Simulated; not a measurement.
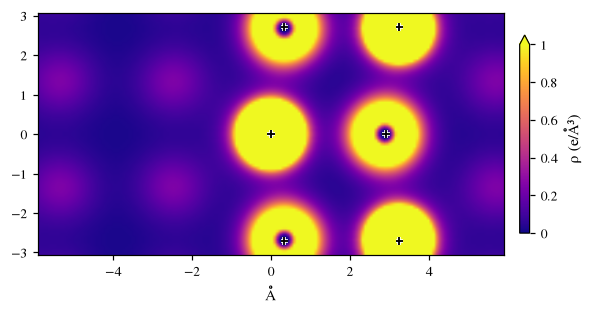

The valence charge density (pseudo) on a plane through atoms (crosses mark nuclei in the plane).

Method: DFT, PBEsol, PAW with the program's default frozen-core files, scalar-relativistic.

Candidates:
A. AlNi, a = 2.88 Å, b = 2.88 Å, c = 2.82 Å, α = 90.00°, β = 90.00°, γ = 90.00°. Space group P4/mmm; changed on purpose from its base cell (zz strain of -2 %, PAW files); the program warned that a starting moment wasn't kept; spin-polarised, but the moments vanished.
B. InSe, a = 4.11 Å, b = 4.63 Å, c = 6.20 Å, α = 70.23°, β = 71.21°, γ = 89.66°. Space group P-1; changed on purpose from its base cell (equal xy, yz and zx shear strains of -1 %, PAW files); not relaxed (largest force 0.8 eV/Å).
C. AgCl, a = 3.74 Å, b = 11.11 Å, c = 3.92 Å, α = 90.00°, β = 90.00°, γ = 90.00°. Space group Cmcm; a cell that goes back to a database of computed crystals (as listed there, or changed since), not necessarily the ambient phase; computed pressure about −3 GPa in this cell.

Which candidate gave the map?

Candidate C: AgCl on the (101) plane of the conventional cell, which holds Ag and Cl. Ag–Cl (2.73 Å): the density is about 0.25 e/Å³ at the midpoint. Ag–Cl (2.91 Å): ρ at the midpoint is about 0.18 e/Å³.

Run times: 3 timed runs behind this (inputs of 2 to 4 atoms) took 14 to 42 s of wall time each, on one thread of Intel Xeon Platinum 8375C (Ice Lake) or Intel Xeon Platinum 8488C (Sapphire Rapids). Launch command of the longest: `dft run input.yaml --threads 1 --pin off --max-ram 6144MiB --backend cpu --events-out ev --progress --plain --runs-dir out`. The hosts were shared, and the program was a development build.
